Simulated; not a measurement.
```xyz
4
Lattice="3.3429 0.0000 0.0000 -1.6714 2.8950 0.0000 0.0000 0.0000 5.2027" Properties=species:S:1:pos:R:3 pbc="T T T"
Hf    0.0000    1.9300    1.3007
Hf    1.6714    0.9650    3.9020
C     0.0000    0.0000    2.6014
C     0.0000    0.0000    0.0000
```

Space group P6₃/mmc; a cell that goes back to a database of computed crystals (as listed there, or changed since), not necessarily the ambient phase; computed pressure about −2 GPa in this cell.

The calculation used Kohn-Sham DFT of a periodic cell, HSE06 form with a typed share of exact exchange, built-in PAW.

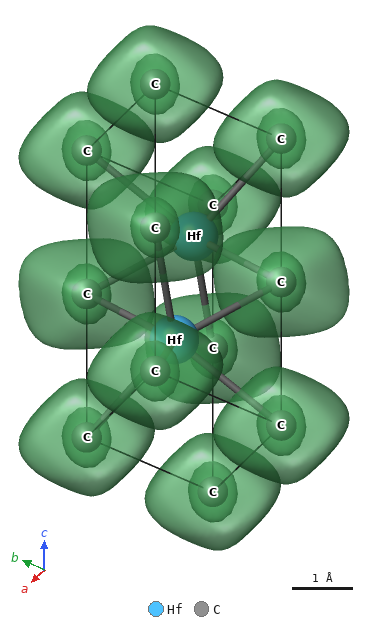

HfC. Isosurface of the electron localisation function at 0.6 (green), seen at an oblique angle. Only the valence region is drawn (cores and ρ < 0.01 e/Å³ removed). Sticks mark near contacts.

In a PAW calculation such maps are meaningful between the atoms, not at the nuclei.

Q: What do the ELF domains correspond to?

A: At this value the surface marks out two regions wrapped around C (the valence shell of each), counted in one cell of 4 atoms. Any copies at cell faces, edges or corners count once. Along the contacts the grid gives the following. Hf–C (2.33 Å): the ELF peaks at about 0.80 in the valence shell of C, 0.7 Å from its nucleus, and is about 0.20 at the midpoint; no localised pair shows between them.

Q: Does the calculation make it a metal, or give it a gap?

A: It is metallic or semimetallic at this level of theory: no gap opens.

Cost: a run of the calculation behind this (4 atoms in its input) took 28 s of wall time on 2 threads of Intel Xeon at 2.7 GHz, with a peak memory of 0.89 GiB. Command: `dft run input.yaml --threads 2 --pin off --max-ram 5632MiB --backend cpu --events-out ev --progress --plain --runs-dir out`. The host was shared, and the program was a development build.
